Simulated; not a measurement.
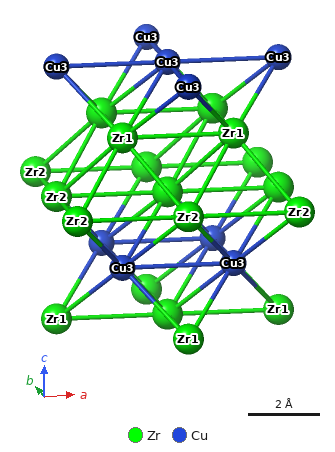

A crystal of Zr$_{2}$Cu (set up in I4/mmm) (coarse preliminary run), before the relaxation. The picture is a ball-and-stick view of the atoms within 5.0 Å of the atom that moves most (axes of the conventional cell (2 times the calculation's cell)), seen slightly off an axis. Lengths and directions refer to the drawn axes.

All numbers below come from DFT r2SCAN, scalar-relativistic, plane waves, PAW.

Input file:
```yaml
crystal:
  lattice:
    - [-1.6102, 1.6102, 5.5916]
    - [1.6102, -1.6102, 5.5916]
    - [1.6102, 1.6102, -5.5916]
  atoms:
    - { symbol: Zr, position: [0.34, 0.34, 0.0] }
    - { symbol: Zr, position: [0.66, 0.66, 0.0] }
    - { symbol: Cu, position: [0.0, 0.0, 0.0] }
basis:
  ecutwfc: 500
kpoints:
  mp_grid: { grid: [8, 8, 8] }
hamiltonian:
  xc: r2scan
scf:
  occupations: { method: gaussian, width: 0.1 }
output:
  forces: true
  stress: true
  eigenvalues: true
relax:
  adjacent_minimum: "off"
  f_tol: 0.05
  max_steps: 80
  cell: { stress_tol: 0.5 }
```

Q: What does the optimiser find from here?

A: After 2 accepted moves (4 points after the start) the energy has fallen by 25.0 meV per atom. The largest force component goes from 1.1 to 0.029 eV/Å. Pressure: 0.94 GPa at the start and −0.10 GPa at the end. The line search rejected the trial step at point 1 of the run. The SCF was repeated once at an unchanged geometry on a basis and grid sized afresh for the cell, which shifted the energy by less than 0.05 meV per atom at most. The largest moves relative to the cell, 0.070 Å, are those of Zr1 and Zr2. Zr2 goes along −c. Cu stays in place. The volume changes by +0.1 %, with a = b 3.220 → 3.214 Å (−0.2 %), c 11.183 → 11.241 Å (+0.5 %). Near-neighbour distances that change, for instance: Zr1–Zr2 3.579 → 3.456 Å, Zr1–Zr2 (another image) 3.039 → 3.138 Å, Zr1–Cu3 2.896 → 2.855 Å, Zr1–Zr1 3.220 → 3.214 Å. The space group stays I4/mmm (No. 139).

History of the run:

| step | E − E(0), meV/atom | largest force component, eV/Å | pressure, GPa | volume, Å³/atom | note |
| --- | --- | --- | --- | --- | --- |
| 0 | 0.00 | 1.1027 | 0.94 | 19.330 |  |
| 1 | 55.84 | 1.6079 | -2.72 | 19.925 | rejected |
| 2 | -23.87 | 0.1512 | -0.79 | 19.471 |  |
| 3 | -24.97 | 0.0293 | -0.10 | 19.357 |  |
| 4 | -24.99 | 0.0289 | -0.10 | 19.357 | same geometry, new basis |

The end point in the same view:

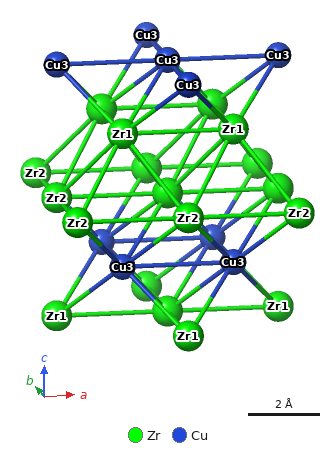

Cost: the r2SCAN cell relaxation behind this (3 atoms in its input) needed 54 s of wall time on one thread (processor not recorded). The program was a development build.
